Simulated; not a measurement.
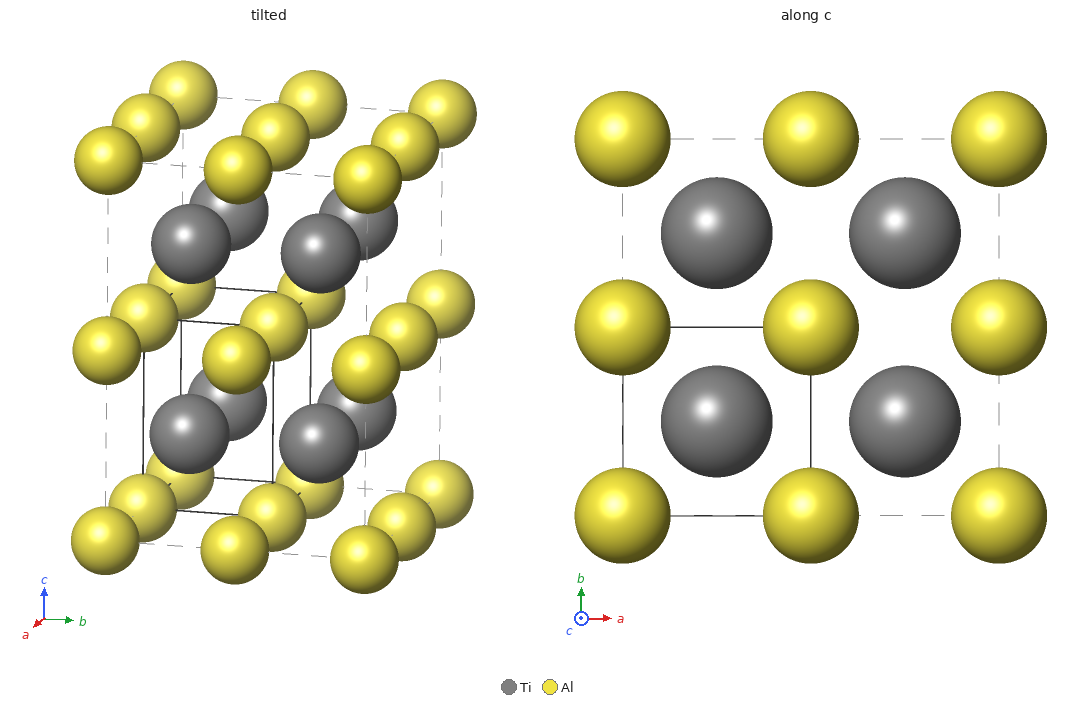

The crystal in a spheres-only representation, seen slightly off an axis and along the c axis. The solid box is one conventional unit cell, and 2×2×2 cells are shown. Cell: a = 2.795 Å, b = 2.795 Å, c = 4.043 Å, α = 90.00°, β = 91.72°, γ = 90.00°.

The formula is TiAl. Space group: P2/m (No. 10). Lattice: primitive monoclinic. The cell comprises 1 formula unit: 1 Ti, 1 Al. Around each Ti lie eight Al and four Ti in a cuboctahedral arrangement (about 2.8 to 2.9 Å to Al, 2.8 Å to Ti). The neighbours of Al are eight Ti and four Al in a cuboctahedral arrangement (about 2.8 to 2.9 Å to Ti, 2.8 Å to Al).

Its origin is a structure listed in the Materials Project. Later steps of the study changed the cell or its atoms. It was the input of a calculation with the program.

Timing: the PBEsol single point behind this (2 atoms in its input) needed 30 s of wall time on one thread of Intel Xeon Platinum 8259CL (Skylake/Cascade Lake), with a peak memory of 0.78 GiB. The host was shared with other jobs. The program was a development build.
